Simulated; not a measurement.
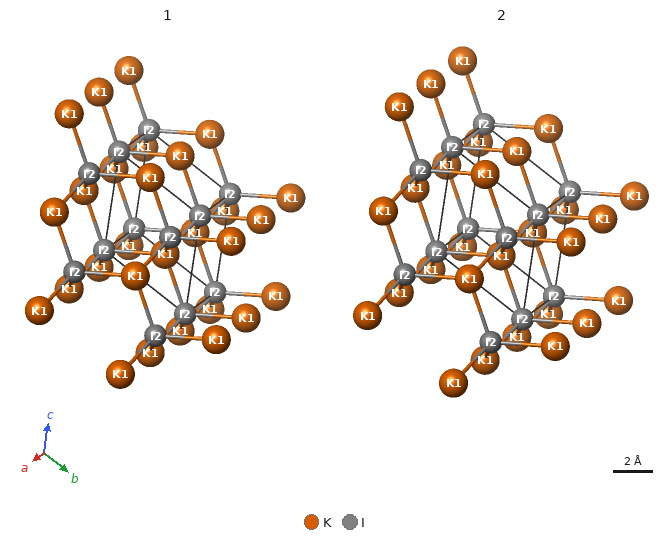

Two geometries of crystalline KI (a generated structure, set up in I-4m2), drawn at one scale. One is the start of a relaxation, the other its converged end. The picture is a ball-and-stick view of the cell of the calculation, repeated 2 × 1 × 1 with one cell outlined, seen slightly off an axis.

The calculation used DFT PBE, scalar-relativistic, plane waves, PAW. (plane-wave cutoff 420 eV; k-point mesh 6 × 6 × 6; occupations gaussian; smearing width 0.02 eV; no spin polarisation; cell and atoms relaxed; force threshold 0.01 eV/Å; at most 60 steps)

Which one is relaxed?

Structure 2 is the relaxed one. Case: Ag → K on all its sites, cell and atoms relaxed. The energy falls by 0.104 eV per cell of the calculation in 3 accepted moves (4 points after the start). All forces vanish by symmetry, so only the cell relaxes. Pressure: 1.90 GPa at the start and −0.01 GPa at the end. At 1 point the geometry stayed and the basis and grid were re-selected for the new cell (energy shift of 0.7 meV per cell of the calculation at most each time). No atom moves by more than 0.005 Å relative to the cell. Cell: a = b = c 5.329 → 5.653 Å (+6.1 %). Volume +19.4 %. Some distances before and after: K1–I2 3.262 → 3.461 Å. The space group, which depends on the tolerance, stays F-43m (No. 216). The run took about 40 core-seconds on a shared host.
